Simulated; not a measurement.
**Phonon calculation, with input and output: Ta₂O₅ (part 2 of 2)**

Ta₂O₅ (C2/c, 14 atoms in the cell); DFT PBEsol, scalar-relativistic, plane waves, PAW, no spin polarisation; cutoff 420 eV, 6×6×4 k-mesh, fixed occupations. The structure derives from an entry of the Crystallography Open Database. It belongs to a series of runs on one base structure; here: zone-centre phonons and field response.

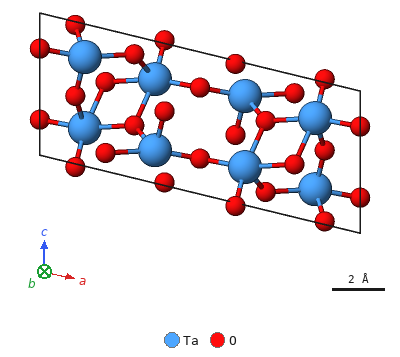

Figure 1. The structure as given in the input (ball-and-stick view of the cell 2 times as large as that of the calculation, set on its symmetry axes, along the b axis). An atom can appear more than once, as a periodic image.

The program's output, continued:
```
--- Phonons (Γ-DFPT): 12 representative perturbations + reference, on 76 of 144 k-points (Σ response iterations 48) ---
  k mesh reduced under 1 symmetry operation, with k and −k counted as one. Each operation leaves every solved perturbation unchanged. A smaller set is not considered because the run solves the response to a homogeneous field
  ASR residual: 9.017e-5 → 0.000e0 eV/Å²; symmetrization residual: 3.512e-6 eV/Å²
  ASR residual per site (eV/Å²): 9.02e-5 9.02e-5 9.02e-5 9.02e-5 4.09e-5 4.09e-5 3.43e-5 3.43e-5 3.43e-5 3.43e-5 2.46e-5 2.46e-5 2.46e-5 2.46e-5
  Γ frequencies (cm⁻¹): 0.00 0.00 0.00 82.23 87.43 96.22 140.80 149.76 176.89 193.66 198.80 212.19 215.16 221.69 223.02 235.32 254.21 276.09 286.84 303.99 310.18 314.79 368.85 373.72 397.74 424.08 434.09 434.16 442.38 447.67 455.19 464.42 475.56 489.84 560.46 582.88 637.73 704.51 710.09 812.73 906.72 943.48
  ε∞ (high-frequency dielectric tensor):
        5.802659     0.000000    -0.519437
        0.000000     5.463452    -0.000000
       -0.519437    -0.000000     5.720405
  ε⁰ (static dielectric tensor: ions relaxed, cell fixed):
       35.425014    -0.000000   -12.946006
       -0.000000    29.764322    -0.000000
      -12.946006    -0.000000    32.361617
  ε⁰ − ε∞ (ionic part):
       29.622356    -0.000000   -12.426569
       -0.000000    24.300870     0.000000
      -12.426569     0.000000    26.641211
  softest optical mode at Γ: 82.23 cm⁻¹; the repairs (sum rule, projections) moved no ω² at Γ by more than (1.81 cm⁻¹)²
  Born effective charges Z* (e; rows j = field, columns β = displacement):
    site 0:
         7.38196    0.31993   -0.74850
        -0.73206    6.98913   -0.40012
        -0.79276    0.88020    7.24477
    site 1:
         7.38196   -0.31993   -0.74850
         0.73206    6.98913    0.40012
        -0.79276   -0.88020    7.24477
    site 2:
         7.38196    0.31993   -0.74850
        -0.73206    6.98913   -0.40012
        -0.79276    0.88020    7.24477
    site 3:
         7.38196   -0.31993   -0.74850
         0.73206    6.98913    0.40012
        -0.79276   -0.88020    7.24477
    site 4:
        -6.12142   -0.00000   -0.19904
         0.00000   -1.41607    0.00000
        -0.17434    0.00000   -1.09816
    site 5:
        -6.12142   -0.00000   -0.19904
         0.00000   -1.41607    0.00000
        -0.17434    0.00000   -1.09816
    site 6:
        -1.32767   -0.80293    0.86748
        -0.45222   -2.95631    1.99503
         0.61918    2.47053   -3.95316
    site 7:
        -1.32767    0.80293    0.86748
         0.45222   -2.95631   -1.99503
         0.61918   -2.47053   -3.95316
    site 8:
        -1.32767   -0.80293    0.86748
        -0.45222   -2.95631    1.99503
         0.61918    2.47053   -3.95316
    site 9:
        -1.32767    0.80293    0.86748
         0.45222   -2.95631   -1.99503
         0.61918   -2.47053   -3.95316
    site 10:
        -2.99357   -1.51752   -0.01946
        -1.22160   -3.32478    1.44279
         0.26075    1.00736   -2.74253
    site 11:
        -2.99357    1.51752   -0.01946
         1.22160   -3.32478   -1.44279
         0.26075   -1.00736   -2.74253
    site 12:
        -2.99357   -1.51752   -0.01946
        -1.22160   -3.32478    1.44279
         0.26075    1.00736   -2.74253
    site 13:
        -2.99357    1.51752   -0.01946
         1.22160   -3.32478   -1.44279
         0.26075   -1.00736   -2.74253
  Z* charge neutrality: 1.325e-2 e pre-enforcement
  solved inside a basis spanned on kpoints, on 6×6×4 k-points, its susceptibility summed on 8×8×6: ε∞ is read to err by 2.8e-2, Z* by 4.2e-2 e (field_mesh: kpoints solves on kpoints); Z* is corrected for what the basis lacks
  optical modes at Γ without the LO–TO term, one row a degenerate level:
      ω (cm⁻¹)  modes    IR ((D/Å)²/amu)
         82.23      1             0.0000
         87.43      1             0.0000
         96.22      1             0.0000
        140.80      1             0.0000
        149.76      1             5.7802
        176.89      1             0.0000
        193.66      1            23.2995
        198.80      1            64.7559
        212.19      1             5.0267
        215.16      1            33.7725
        221.69      1             0.0000
        223.02      1             0.0000
        235.32      1             0.0000
        254.21      1            71.2393
        276.09      1             0.0000
        286.84      1             7.8738
        303.99      1             0.0000
        310.18      1             0.9915
        314.79      1            52.4697
        368.85      1             0.0000
        373.72      1             0.0000
        397.74      1            13.0093
        424.08      1             0.0000
        434.09      1            17.0494
        434.16      1             0.0000
        442.38      1             0.0000
        447.67      1            37.7624
        455.19      1            17.9715
        464.42      1             0.0000
        475.56      1            88.6988
        489.84      1            32.3186
        560.46      1             0.0000
        582.88      1             0.0000
        637.73      1             0.0000
        704.51      1             0.0000
        710.09      1            92.6657
        812.73      1            26.4535
        906.72      1            26.5887
        943.48      1             0.0000
  optical modes at Γ + LO–TO along q̂ = [1.0000, 0.0000, 0.0000]:
      ω (cm⁻¹)  modes    IR ((D/Å)²/amu)
         82.23      1             0.0000
         87.43      1             0.0000
         96.22      1             0.0000
        140.80      1             0.0000
        149.76      1             5.7802
        176.89      1             0.0000
        194.24      1             5.4726
        206.12      1            28.9067
        212.19      1             5.0267
        221.69      1             0.0000
        223.02      1             0.0000
        235.32      1             0.0000
        254.21      1            71.2393
        270.03      1            24.1741
        276.09      1             0.0000
        289.12      1            23.1947
        303.99      1             0.0000
        310.18      1             0.9915
        355.45      1            12.1615
        368.85      1             0.0000
        373.72      1             0.0000
        397.74      1            13.0093
        424.08      1             0.0000
        434.09      1            17.0494
        434.16      1             0.0000
        442.38      1             0.0000
        455.19      1            17.9715
        457.58      1            15.7560
        464.42      1             0.0000
        489.84      1            32.3186
        560.46      1             0.0000
        582.88      1             0.0000
        637.73      1             0.0000
        687.48      1            56.5200
        704.51      1             0.0000
        719.89      1           120.2598
        902.42      1           141.3065
        906.72      1            26.5887
        943.48      1             0.0000
  optical modes at Γ + LO–TO along q̂ = [0.0000, 1.0000, 0.0000]:
      ω (cm⁻¹)  modes    IR ((D/Å)²/amu)
         82.23      1             0.0000
         87.43      1             0.0000
         96.22      1             0.0000
        140.80      1             0.0000
        156.18      1             0.1185
        176.89      1             0.0000
        193.66      1            23.2995
        198.80      1            64.7559
        214.74      1             0.0415
        215.16      1            33.7725
        221.69      1             0.0000
        223.02      1             0.0000
        235.32      1             0.0000
        276.09      1             0.0000
        286.84      1             7.8738
        303.99      1             0.0000
        308.90      1             0.1105
        314.79      1            52.4697
        343.85      1             4.1369
        368.85      1             0.0000
        373.72      1             0.0000
        409.28      1             0.8604
        424.08      1             0.0000
        434.16      1             0.0000
        442.38      1             0.0000
        443.73      1             0.4199
        447.67      1            37.7624
        464.42      1             0.0000
        472.05      1             0.8994
        475.56      1            88.6988
        560.46      1             0.0000
        582.88      1             0.0000
        637.73      1             0.0000
        689.26      1            98.0449
        704.51      1             0.0000
        710.09      1            92.6657
        812.73      1            26.4535
        943.48      1             0.0000
        969.77      1            85.3432
  optical modes at Γ + LO–TO along q̂ = [0.0000, 0.0000, 1.0000]:
      ω (cm⁻¹)  modes    IR ((D/Å)²/amu)
         82.23      1             0.0000
         87.43      1             0.0000
         96.22      1             0.0000
        140.80      1             0.0000
        149.76      1             5.7802
        176.89      1             0.0000
        195.33      1             1.2504
        212.19      1             5.0267
        215.16      1            33.0374
        221.69      1             0.0000
        223.02      1             0.0000
        235.32      1             0.0000
        254.21      1            71.2393
        255.92      1            32.7408
        276.09      1             0.0000
        292.73      1            17.0177
        303.99      1             0.0000
        310.18      1             0.9915
        368.85      1             0.0000
        373.72      1             0.0000
        395.97      1            17.7577
        397.74      1            13.0093
        424.08      1             0.0000
        434.09      1            17.0494
        434.16      1             0.0000
        442.38      1             0.0000
        450.41      1            65.3081
        455.19      1            17.9715
        464.42      1             0.0000
        489.84      1            32.3186
        527.65      1            49.1756
        560.46      1             0.0000
        582.88      1             0.0000
        637.73      1             0.0000
        704.51      1             0.0000
        809.36      1            32.0286
        906.72      1            26.5887
        911.44      1           179.4353
        943.48      1             0.0000
```

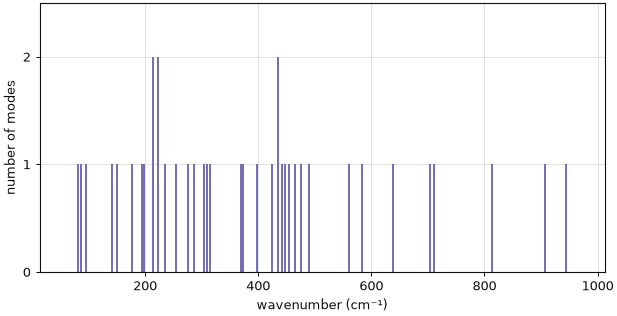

Figure 2. Optical phonons at the zone centre (no LO–TO term); neighbouring modes closer than 4 cm⁻¹ are counted in one stick. 39 modes from 82 to 943 cm⁻¹, none imaginary.

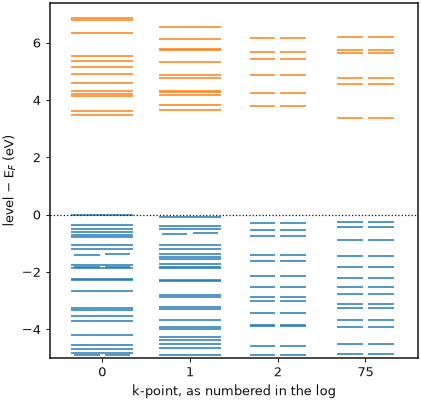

Figure 3. Kohn–Sham levels near the Fermi level (dotted) at the few k-points that the log prints; levels within 0.02 eV of each other stand side by side. Among these points the highest filled and lowest empty levels are 3.39 eV apart; the gap on the full mesh, 3.18 eV, has an edge at a point that isn't printed.

The run was set up as follows.

Input:
```yaml
crystal:
  lattice:
    - [6.4089579686, -2.4341532041, 0.0349730729]
    - [6.4089579686, 2.4341532041, 0.0349730729]
    - [-1.3361237434, 0.0, 5.3615667851]
  atoms:
    - { symbol: Ta, position: [0.895184265, 0.3859495355, 0.7676275019] }
    - { symbol: Ta, position: [0.6140504645, 0.104815735, 0.7323724981] }
    - { symbol: Ta, position: [0.104815735, 0.6140504645, 0.2323724981] }
    - { symbol: Ta, position: [0.3859495355, 0.895184265, 0.2676275019] }
    - { symbol: O, position: [0.8969634872, 0.1030365128, 0.75] }
    - { symbol: O, position: [0.1030365128, 0.8969634872, 0.25] }
    - { symbol: O, position: [0.3364886188, 0.4419870864, 0.5223078055] }
    - { symbol: O, position: [0.5580129136, 0.6635113812, -0.0223078055] }
    - { symbol: O, position: [0.6635113812, 0.5580129136, 0.4776921945] }
    - { symbol: O, position: [0.4419870864, 0.3364886188, 1.0223078055] }
    - { symbol: O, position: [0.8656433103, 0.7240537527, 0.8719506077] }
    - { symbol: O, position: [0.2759462473, 0.1343566897, 0.6280493923] }
    - { symbol: O, position: [0.1343566897, 0.2759462473, 0.1280493923] }
    - { symbol: O, position: [0.7240537527, 0.8656433103, 0.3719506077] }
basis:
  ecutwfc: 420
kpoints:
  mp_grid: { grid: [6, 6, 4] }
hamiltonian:
  xc: pbesol
scf:
  occupations: { method: fixed }
output:
  eigenvalues: true
phonons:
  method: dfpt
  dielectric: true
  rigid_motions: translations
```

Run as:
```bash
dft run input.yaml --threads 4 --pin off --max-ram 12288MiB --backend cpu --events-out ev --progress --plain --runs-dir out
```

Key numbers:

| quantity | value |
| --- | --- |
| outcome | converged |
| space group (tolerance 0.01 Å) | C2/c (15) |
| electrons treated | 112 |
| free energy | −44849.2488 eV |
| Fermi energy | 8.697 eV |
| gap on the k-point mesh | 3.18 eV |
| ε∞ (xx, yy, zz) | 5.80, 5.46, 5.72 |
| Born charges (mean of the diagonal) | all 4 Ta atoms (7.21 e); O11, O12, O13, O14 (−3.02 e); O5, O6 (−2.88 e); O7, O8, O9, O10 (−2.75 e) |
| hardware | 4 threads of Intel Xeon @ 2.50GHz (Skylake/Cascade Lake), 189 GiB of memory available, shared host |
| wall time | 20 min (CPU time 72 min) |
| peak memory | 3.8 GiB |

Spin–orbit coupling is left out, which matters for Ta.
